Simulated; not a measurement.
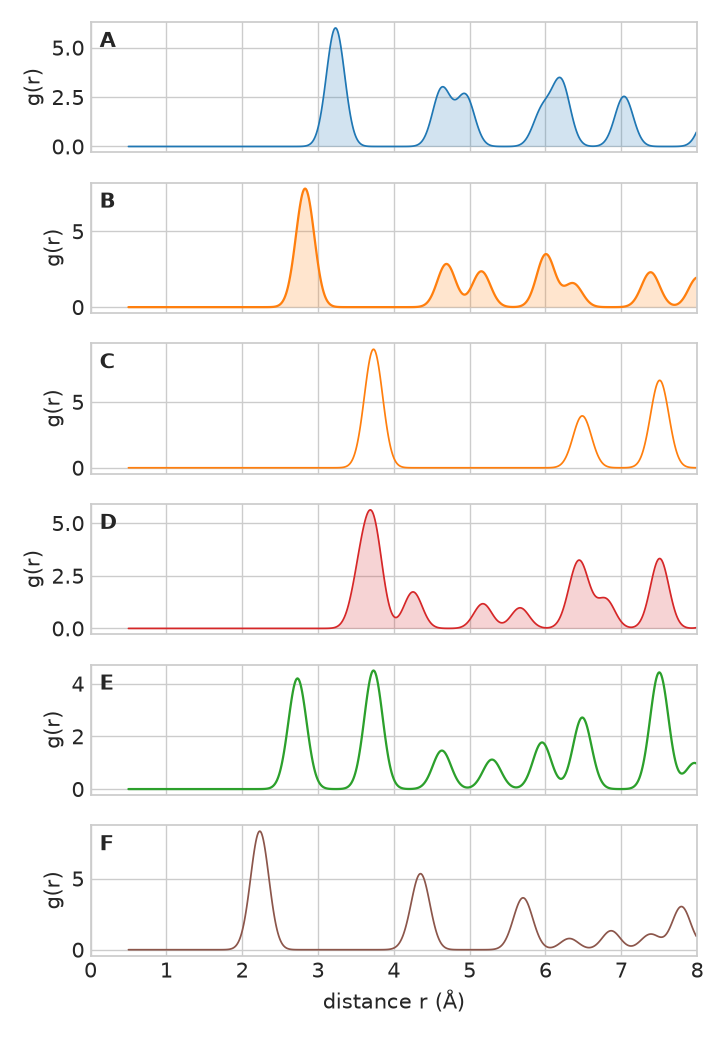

Partial pair correlation functions g(r) computed from the static structure of Tm2SO2, each distance broadened by a Gaussian of σ = 0.12 Å. Basis of the simulation: a calculation's input that goes back to an entry of the Crystallography Open Database (an earlier step may have relaxed or displaced it).

```yaml
crystal:
  lattice:
    - [3.74300, 0.00000, 0.00000]
    - [-1.87150, 3.24153, 0.00000]
    - [0.00000, 0.00000, 6.52300]
  atoms:
    - { symbol: Tm, position: [0.33333, 0.66667, 0.28180] }
    - { symbol: Tm, position: [0.66667, 0.33333, 0.71820] }
    - { symbol: S, position: [0.00000, 0.00000, 0.00000] }
    - { symbol: O, position: [0.33333, 0.66667, 0.62900] }
    - { symbol: O, position: [0.66667, 0.33333, 0.37100] }
```

> The panels are unlabelled. Name the pair for each.

panel A is S–O (first distance 3.24 Å); panel B is Tm–S (first distance 2.84 Å); panel C is S–S (first distance 3.74 Å); panel D is Tm–Tm (first distance 3.57 Å); panel E is O–O (first distance 2.74 Å); panel F is Tm–O (first distance 2.24–2.26 Å).

> Give the first two coordination shells of each pair (distances closer than 0.12 Å counted as one shell; neighbours averaged over all atoms of the first element).

| pair | first shell (Å) | neighbours in it | second shell (Å) | neighbours in the second |
| --- | --- | --- | --- | --- |
| S–O | 3.24 | 6 O per S | 4.64 | 6 |
| Tm–S | 2.84 | 3 S per Tm | 4.70 | 3 |
| S–S | 3.74 | 6 S per S | 6.48–6.52 | 8 |
| Tm–Tm | 3.57 | 3 Tm per Tm | 3.74 | 6 |
| O–O | 2.74 | 3 O per O | 3.74 | 6 |
| Tm–O | 2.24–2.26 | 4 O per Tm | 4.26–4.37 | 10 |

Cost: the run behind this (5 atoms in its input) took 12 min of wall time on 2 threads (processor not recorded). The program was a development build.
